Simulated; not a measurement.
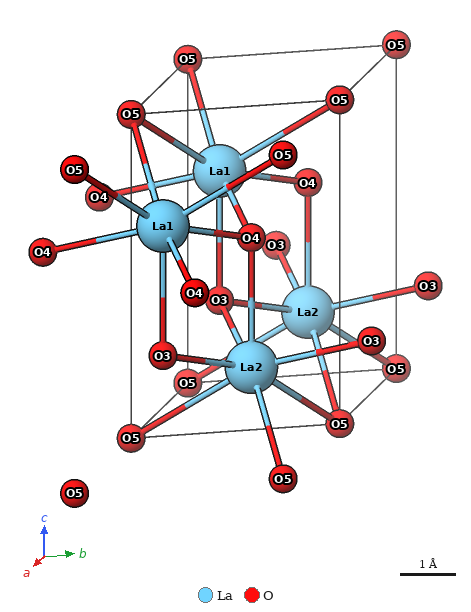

The starting point is solid La₂O₃ (built on the database structure type) at its r2SCAN-relaxed geometry. A ball-and-stick model of the cell of the calculation, repeated 2 × 1 × 1 with one cell outlined, seen slightly off an axis.

Level of theory: DFT, PBE, plane waves, PAW. (plane-wave cutoff 420 eV; k-point mesh 12 × 12 × 4; occupations fermi dirac; smearing width 0.02 eV; no spin polarisation)

Now this is done to it. All lengths are scaled by −1.0 % (volume −3.0 %). The atoms were relaxed with r2SCAN under that strain, and this is a single point on that geometry.

What is the effect?

Answer. Among the bonded contacts that change: La–O 2.727 → 2.694 Å, La–O 2.366 → 2.345 Å, La–O 2.450 → 2.437 Å. The space group stays P-3m1 (No. 164). Energy change: +10.0 meV per atom. Pressure: 1.3 GPa before, 5.3 GPa after. The principal stresses (compression positive) are 4.7 GPa along c and 5.6 GPa across it. The largest forces, 0.027 eV/Å, act on La1 and La2. The band gap: 3.84 eV before, 3.86 eV after.

Timing: of two timed runs behind this (PBE single point; inputs of 5 atoms), the shorter took 4.7 s of wall time and the longer 4.9 s, on 2 threads of AMD EPYC 7R13 (Zen 3). The hosts were shared, and the program was a development build.
